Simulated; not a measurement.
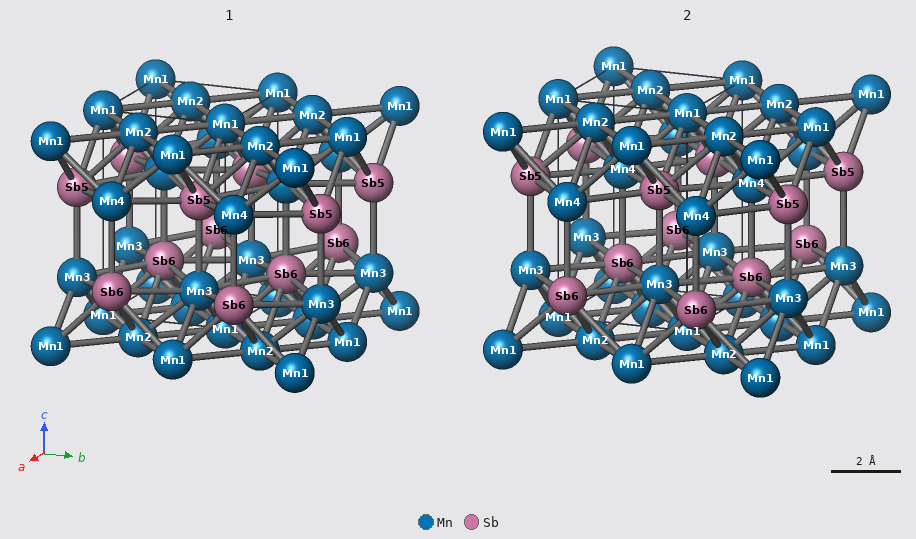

Two geometries of crystalline Mn₂Sb (set up in P4/nmm) (coarse preliminary run), drawn at one scale. One is the start of a relaxation, the other its converged end. Style: ball-and-stick. Shown: the cell of the calculation, repeated 2 × 2 × 1 with one cell outlined, slightly off an axis.

Computed with an electronic-structure code, DFT PBEsol, scalar-relativistic, plane waves, PAW. (plane-wave cutoff 420 eV; k-point mesh 6 × 6 × 4; occupations gaussian; smearing width 0.1 eV; collinear spin; cell and atoms relaxed; force threshold 0.05 eV/Å; at most 80 steps)

Q: Which of the two is the end point?

A: Structure 1 is the relaxed one. The largest moves relative to the cell, 0.18 Å, are those of Mn3 and Mn4. Mn3 goes along −c. By element the largest moves are Mn 0.18 Å, Sb 0.12 Å. The volume changes by −15.5 %, with a = b 4.078 → 3.866 Å (−5.2 %), c 6.557 → 6.168 Å (−5.9 %). Among the contacts that change: Mn3–Sb5 3.731 → 3.458 Å, Mn1–Mn3 2.787 → 2.516 Å, Mn1–Mn2 2.884 → 2.733 Å, Mn3–Sb6 2.884 → 2.743 Å. The space group stays P4/nmm (No. 129). The energy falls by 187 meV per atom in 7 accepted moves (9 points after the start). Largest force component: 0.052 eV/Å at the start, 0.014 eV/Å at the end. The pressure goes from −8.59 to −0.14 GPa. The line search rejected the trial step at point 7 of the run, counted from 0. The SCF was repeated once at an unchanged geometry on a basis and grid sized afresh for the cell, which shifted the energy by 0.9 meV per atom at most. The program noted that the starting moments weren't kept. Cost: 8.2 min on 1 thread of Arm Neoverse V1, on a shared host, peak memory 0.64 GiB.
